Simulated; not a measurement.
# Ta (Fm-3m): convergence with k mesh

Aim: find how far k mesh must go before the results for Ta settle, at PBE. This setting moves, with any that are tied to it; all else stays.

Program: an electronic-structure code. These are calculated values, not measurements. Logs are shortened: lines on timing, memory, paths and dates and some standing lists are left out, and cuts for length are marked.

**1. The crystal as given**

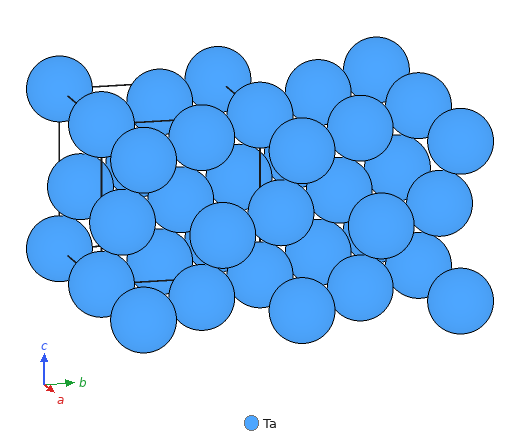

The structure, seen slightly off an axis (tantalum blue).

This isn't the form of Ta at room conditions, which is bcc.

**2. With k mesh 3 × 3 × 3**

input.yaml reads:

```yaml
crystal:
  lattice:
    - [0.0, 2.11, 2.11]
    - [2.11, 0.0, 2.11]
    - [2.11, 2.11, 0.0]
  atoms:
    - { symbol: Ta, position: [0.0, 0.0, 0.0] }
hamiltonian:
  xc: pbe
  pseudopotentials: { kind: paw }
kpoints:
  mp_grid: { grid: [3, 3, 3] }
scf:
  occupations: { method: methfessel_paxton, width: 0.1 }
output:
  forces: true
  stress: true
  eigenvalues: true
```

Potentials or basis: built-in PAW.

Launch:

```bash
$ dft run input.yaml --threads 2 --pin off --max-ram 5632MiB --backend cpu --events-out ev --progress --plain --runs-dir out
```

It took 0.21 s on 2 threads of Arm Neoverse V2, shared host; peak memory 0.24 GiB.

Results:

| Quantity | Value |
| --- | --- |
| Free energy | -9931.7432 eV |
| Pressure | 9.0 GPa |
| Band gap on the k mesh | none (metal or under the smearing width) |

**3. With k mesh 4 × 4 × 4**

input.yaml, as its differences from that of step 2:

```diff
@@ -11,3 +11,3 @@
 kpoints:
-  mp_grid: { grid: [3, 3, 3] }
+  mp_grid: { grid: [4, 4, 4] }
 scf:
```

Potentials or basis: built-in PAW.

Launch:

```bash
$ dft run input.yaml --threads 2 --pin off --max-ram 5632MiB --backend cpu --events-out ev --progress --plain --runs-dir out
```

Wall time 0.23 s (2 threads of Arm Neoverse V2, shared host); peak memory 0.24 GiB.

Results:

| Quantity | Value |
| --- | --- |
| Free energy | -9932.0445 eV |
| Pressure | 1.6 GPa |
| Band gap on the k mesh | none (metal or under the smearing width) |

**4. With k mesh 5 × 5 × 5**

input.yaml, as its differences from that of step 3:

```diff
@@ -11,3 +11,3 @@
 kpoints:
-  mp_grid: { grid: [4, 4, 4] }
+  mp_grid: { grid: [5, 5, 5] }
 scf:
```

Launch:

```bash
$ dft run input.yaml --threads 2 --pin off --max-ram 5632MiB --backend cpu --events-out ev --progress --plain --runs-dir out
```

Run time: 0.24 s. Hardware: 2 threads of Arm Neoverse V2, shared host; peak memory 0.23 GiB.

What came out:

| Quantity | Value |
| --- | --- |
| Free energy | -9932.0332 eV |
| Pressure | -0.4 GPa |
| Band gap on the k mesh | none (metal or under the smearing width) |

**5. With k mesh 6 × 6 × 6**

input.yaml, as its differences from that of step 4:

```diff
@@ -11,3 +11,3 @@
 kpoints:
-  mp_grid: { grid: [5, 5, 5] }
+  mp_grid: { grid: [6, 6, 6] }
 scf:
```

Launch:

```bash
$ dft run input.yaml --threads 2 --pin off --max-ram 5632MiB --backend cpu --events-out ev --progress --plain --runs-dir out
```

Wall time 0.27 s (2 threads of Arm Neoverse V2, shared host); peak memory 0.24 GiB.

Results:

* Free energy: -9932.0186 eV
* Pressure: 0.7 GPa
* Band gap on the k mesh: none (metal or under the smearing width)

**6. With k mesh 8 × 8 × 8**

input.yaml, as its differences from that of step 5:

```diff
@@ -11,3 +11,3 @@
 kpoints:
-  mp_grid: { grid: [6, 6, 6] }
+  mp_grid: { grid: [8, 8, 8] }
 scf:
```

Potentials or basis: built-in PAW.

Launch:

```bash
$ dft run input.yaml --threads 2 --pin off --max-ram 5632MiB --backend cpu --events-out ev --progress --plain --runs-dir out
```

It took 0.31 s on 2 threads of Arm Neoverse V2, shared host; peak memory 0.24 GiB.

The run converged. Its results:

```
Free energy            : -9931.9953 eV
Pressure               : 1.9 GPa
Band gap on the k mesh : none (metal or under the smearing width)
```

**7. With k mesh 10 × 10 × 10**

input.yaml, as its differences from that of step 6:

```diff
@@ -11,3 +11,3 @@
 kpoints:
-  mp_grid: { grid: [8, 8, 8] }
+  mp_grid: { grid: [10, 10, 10] }
 scf:
```

Launch:

```bash
$ dft run input.yaml --threads 2 --pin off --max-ram 5632MiB --backend cpu --events-out ev --progress --plain --runs-dir out
```

Run time: 0.43 s. Hardware: 2 threads of Arm Neoverse V2, shared host; peak memory 0.25 GiB.

Results (log left out):

* Free energy: -9932.0168 eV
* Pressure: -0.3 GPa
* Band gap on the k mesh: none (metal or under the smearing width)

**8. With k mesh 12 × 12 × 12**

input.yaml, as its differences from that of step 7:

```diff
@@ -11,3 +11,3 @@
 kpoints:
-  mp_grid: { grid: [10, 10, 10] }
+  mp_grid: { grid: [12, 12, 12] }
 scf:
```

Launch:

```bash
$ dft run input.yaml --threads 2 --pin off --max-ram 5632MiB --backend cpu --events-out ev --progress --plain --runs-dir out
```

It took 0.49 s on 2 threads of Arm Neoverse V2, shared host; peak memory 0.25 GiB.

Results (log left out):

```yaml
Free_energy: -9932.0141 eV
Pressure: 0.4 GPa
Band_gap_on_the_k_mesh: none (metal or under the smearing width)
```

**9. With k mesh 15 × 15 × 15**

input.yaml, as its differences from that of step 8:

```diff
@@ -11,3 +11,3 @@
 kpoints:
-  mp_grid: { grid: [12, 12, 12] }
+  mp_grid: { grid: [15, 15, 15] }
 scf:
```

Potentials or basis: built-in PAW.

Launch:

```bash
$ dft run input.yaml --threads 2 --pin off --max-ram 5632MiB --backend cpu --events-out ev --progress --plain --runs-dir out
```

Run time: 0.69 s. Hardware: 2 threads of Arm Neoverse V2, shared host; peak memory 0.27 GiB.

It converged, with:

```yaml
Free_energy: -9932.0076 eV
Pressure: 0.3 GPa
Band_gap_on_the_k_mesh: none (metal or under the smearing width)
```

**10. With k mesh 18 × 18 × 18**

input.yaml, as its differences from that of step 9:

```diff
@@ -11,3 +11,3 @@
 kpoints:
-  mp_grid: { grid: [15, 15, 15] }
+  mp_grid: { grid: [18, 18, 18] }
 scf:
```

Potentials or basis: built-in PAW.

Launch:

```bash
$ dft run input.yaml --threads 2 --pin off --max-ram 5632MiB --backend cpu --events-out ev --progress --plain --runs-dir out
```

What it wrote:

```text
Warning: RAYON_NUM_THREADS=2 ignored (pool sized by the plan → 2); use --threads N
Engine: dft, aarch64-unknown-linux-gnu
Pseudopotentials: kind: paw
Pseudopotential: Ta, paw, valence charge 13, recommended cutoff 420 eV (normal), Ta.paw
Functional definition: PBE
  parameter kappa = 0.804
  parameter beta = 0.06672455060314922
  exchange = pbe_x(kappa = kappa, mu = beta*pi^2/3)
  correlation = pbe_c(beta = beta)
Crystal: 1 atoms, lattice volume = 18.788 Å³
Basis set: ecut = 420 eV, 339 PW (Γ), exchange–correlation on 40×40×40 points (8 copies of the dense FFT grid, shifted against one another)
Bands: 11, of which v1, the nominal top of the filled ones, is band 7 counted from 1 (6 counted from 0)
Symmetry: 48 space group operations
Space group: Fm-3m (ITA 225), of the structure as read, at distance tolerance 2.7e-5 Å
k-points: 195 of 5832
Non-local potential: Ta, projectors of the file, l = 0: 3, l = 1: 2, l = 2: 2, l = 3: 1
PAW form: soft (Blöchl's): semilocal exchange-correlation on the pseudo side does not see the compensation charge
PAW one-centre angular grid: Ta, 590 points (default); XC on 64 Gauss nodes
Initial density: superposition of atomic densities (neutral atoms: chi_scale 0, normalization atom), corrected by the library's trained network
Initial wavefunctions: pseudopotential atomic-orbital guess
Functional: x = pbe(κ = 0.804, μ = 0.2195149727645171), c = pbe(β = 0.06672455060314922)
SCF iter   1: F=—  HF=-9932.009228 eV  |F-HF|=—  |Δ(HF+E_count)|=         —  Δρ=2.92e-3  dr2=6.91e-4  ethr=1.77e-3  ⟨swp⟩=5.2  Hψ=12035  notcnv=0
preconditioner: auto → none  [metal: Δε(μ)=0.020 eV  Ē_g=7.832 eV  σ=0.100 eV  W_gap=0.17  n_scr=0 (ndim 8)  ℏωp=19.2 eV  f_vac=0.000  D(μ)=1.41/eV (n_scr^D=14)]
SCF iter   2: F=—  HF=-9932.009372 eV  |F-HF|=—  |Δ(HF+E_count)|=   1.44e-4  S|Δr|=    0.00e0  Δρ=1.58e-3  dr2=1.75e-4  ethr=5.32e-6  ⟨swp⟩=2.6  Hψ=4786  notcnv=0
SCF iter   3: F=—  HF=-9932.009499 eV  |F-HF|=—  |Δ(HF+E_count)|=   1.27e-4  S|Δr|=    0.00e0  Δρ=2.15e-4  dr2=4.06e-6  ethr=1.35e-6  ⟨swp⟩=2.0  Hψ=2537  notcnv=0
SCF iter   4: F=—  HF=-9932.009496 eV  |F-HF|=—  |Δ(HF+E_count)|=   3.16e-6  S|Δr|=    0.00e0  Δρ=7.73e-5  dr2=3.24e-7  ethr=3.12e-8  ⟨swp⟩=2.0  Hψ=3300  notcnv=0
SCF iter   5: F=-9932.009496 eV  HF=-9932.009496 eV  |F-HF|=4.39e-9  |Δ(HF+E_count)|=   1.09e-7  S|Δr|=    0.00e0  Δρ=1.55e-5  dr2=2.43e-8  ethr=7.69e-10  ⟨swp⟩=5.5  Hψ=9924  notcnv=0
SCF 1 converged in 5 iterations: F = -9932.009496 eV  dr2 = 2.43e-8
SCF converged after 5 iterations
Stability not checked: this state was not tested for a lower state beside it, because cold or Methfessel-Paxton smearing, or corrected tetrahedra, fill the levels in a way that the test cannot read (fill_not_monotonic; see scf.lower_state_search)
Free energy (F): -9932.009496 eV
Harris-Foulkes:  -9932.009496 eV  (|F-HF|=4.39e-9)
Internal energy: -9932.009137 eV  (E = F + TS)
E sigma→0 (E₀):  -9932.009406 eV
Entropy (-TS):   -0.000358 eV (-0.358 meV/atom)
Fermi energy:    18.130049 eV
--- Per-component energies (eV) ---
  E_band       = -115.101887
  E_kinetic    = 364.822453
  E_local      = -571.214133  (includes V_loc(G=0)·N_el)
  E_nonlocal   = 14.161353
  E_hartree    = 196.586277
  E_xc         = -218.068433
  E_vxc        = -203.509115  (∫ρ·V_xc dr)
  E_paw        = -8396.324587  (= ΣΔE_a)
  E_vpaw       = -112.537278  (= ΣTr[D̂ρ^β])
  E_aug_tail   = 0.000166  (compensation charges beyond the density's cutoff)
  E_ewald      = -1321.972233
  E_smearing   = -0.000358  (= −TS)
  E_closure    = 0.000000  (closes the sum)
  Σ components = -9932.009496   (vs F -9932.009496, Δ=0.00e0)
--- Forces (eV/Å), atoms counted from 1 ---
  atom   1  Ta    -0.00000000    -0.00000000    -0.00000000
  max |Σ_I F_I| component: 3.29e-32 eV/Å
--- Stress (GPa, compression-positive) ---
        0.439708      -0.000000       0.000000
       -0.000000       0.439708       0.000000
        0.000000      -0.000000       0.439708
  P = ⅓ Tr σ = 0.4397 GPa (4.397 kbar)
--- Band table (eV; the first three rows and the last of 195) ---
  k-point 0: bands = ["-49.4435", "-15.4488", "-15.4488", "-15.4488", "10.0200", "18.5779", "18.5779", "18.5779", "21.5780", "21.5780", "30.2730"]
  k-point 1: bands = ["-49.4408", "-15.4816", "-15.4530", "-15.4530", "10.1436", "18.4688", "18.6376", "18.6376", "21.5185", "21.5185", "30.5315"]
  k-point 2: bands = ["-49.4332", "-15.5752", "-15.4650", "-15.4650", "10.5025", "18.1851", "18.7933", "18.7933", "21.3833", "21.3833", "31.2196"]
  k-point 194: bands = ["-49.3261", "-16.1654", "-16.0636", "-15.8297", "15.2996", "16.5354", "17.4395", "20.2362", "24.6100", "27.9002", "28.0339"]
```

Wall time 1 s (2 threads of Arm Neoverse V2, shared host); peak memory 0.29 GiB.

Results:

```
Free energy            : -9932.0095 eV
Pressure               : 0.4 GPa
Band gap on the k mesh : none (metal or under the smearing width)
```

**11. Summary**

```csv
k mesh,"energy less the tightest run, at zero smearing (meV/atom)",pressure (GPa),SCF cycles,CPU time (s),peak memory (GiB)
3 × 3 × 3,265.19,8.98,5,0.3,0.24
4 × 4 × 4,-33.46,1.60,5,0.33,0.24
5 × 5 × 5,-23.17,-0.41,5,0.35,0.23
6 × 6 × 6,-9.25,0.70,5,0.38,0.24
8 × 8 × 8,14.87,1.88,5,0.49,0.24
10 × 10 × 10,-7.69,-0.34,6,0.72,0.25
12 × 12 × 12,-4.60,0.38,5,0.84,0.25
15 × 15 × 15,1.52,0.32,5,1.2,0.27
18 × 18 × 18,0.00,0.44,5,1.8,0.29
```

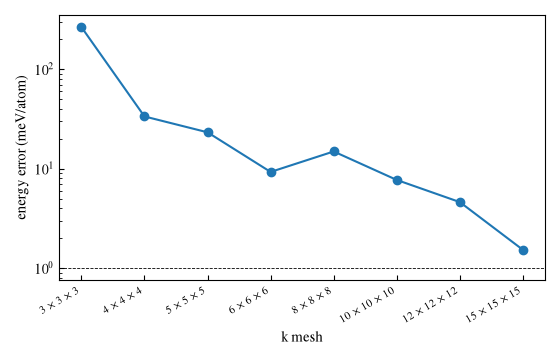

Size of the energy error against the tightest run, which is left out; errors under 0.01 meV/atom are drawn at 0.01, and the dashed line marks 1 meV/atom.

Not settled before the last step: the energy (to 1 meV/atom), the pressure (to 0.1 GPa). Meshes of other sizes hit other points, so gaps and Fermi surfaces needn't settle smoothly. The tightest run that finished is the yardstick and may itself not be fully converged.
